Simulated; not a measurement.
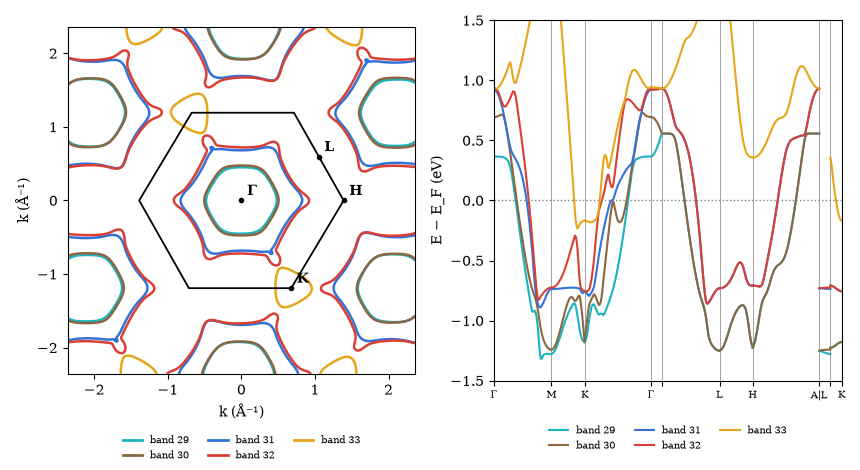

Ti2AlC (space group P6_3/mmc, No. 194): cut through the Fermi surface in the plane through Γ, H and L, and the bands that cross the Fermi level.

All numbers here come from an electronic-structure code, DFT PBE, scalar-relativistic, plane waves, PAW; levels and slopes on a dense k mesh at the converged density. No spin polarisation. k mesh for the levels: 42×42×8. The geometry was not relaxed. The cell comes from a database of computed structures, not from a measurement.

**For each band, read its level at the labelled points (eV from the Fermi level).**

| band | Γ | A | K | H | M | L |
| --- | --- | --- | --- | --- | --- | --- |
| band 29 | +0.37 | +0.56 | −1.18 | −1.23 | −1.28 | −1.25 |
| band 30 | +0.69 | +0.56 | −1.18 | −1.23 | −1.24 | −1.25 |
| band 31 | +0.92 | +0.93 | −0.76 | −0.71 | −0.74 | −0.73 |
| band 32 | +0.92 | +0.93 | −0.76 | −0.71 | −0.73 | −0.73 |
| band 33 | +0.94 | +0.93 | −0.17 | +0.36 | above | above |

Negative values are filled states; "above" and "below" lie outside the plotted window.

**What are the full three-dimensional sheets?**

Band 29: one open hole tube parallel to Γ–A; mean Fermi speed 4.5 × 10⁵ m/s; weight Ti (83 %) and C (13 %).
Band 30: one open hole tube parallel to Γ–A; weight Ti (84 %) and C (13 %).
Band 31: one open hole tube parallel to Γ–A; mean Fermi speed 4.4 × 10⁵ m/s; weight Ti (71 %) and Al (23 %).
Band 32: one open hole tube parallel to Γ–A; mean Fermi speed 5.2 × 10⁵ m/s; weight Ti (70 %) and Al (24 %).
Band 33: two electron pockets centred at K (each 1.5 % of the zone); mean Fermi speed 5.5 × 10⁵ m/s; weight Ti (67 %) and Al (26 %).
A pocket cut by a face of the zone is counted once with the part on the opposite face.
Weights are shares of the states' density in the atoms' Voronoi cells.

A magnetic state wasn't tried and may lie lower. Necks and pockets thinner than about two mesh steps aren't resolved, so separate pockets may in truth be joined.

The run behind this (8 atoms in its input) needed 63 s (wall time) on 2 threads of Intel Xeon Platinum 8488C (Sapphire Rapids), with a peak memory of 1.6 GiB. The command was `dft run input.yaml --threads 2 --pin off --max-ram 5120MiB --backend cpu --events-out ev --progress --plain --runs-dir out`. The host was shared, and the program was a development build.
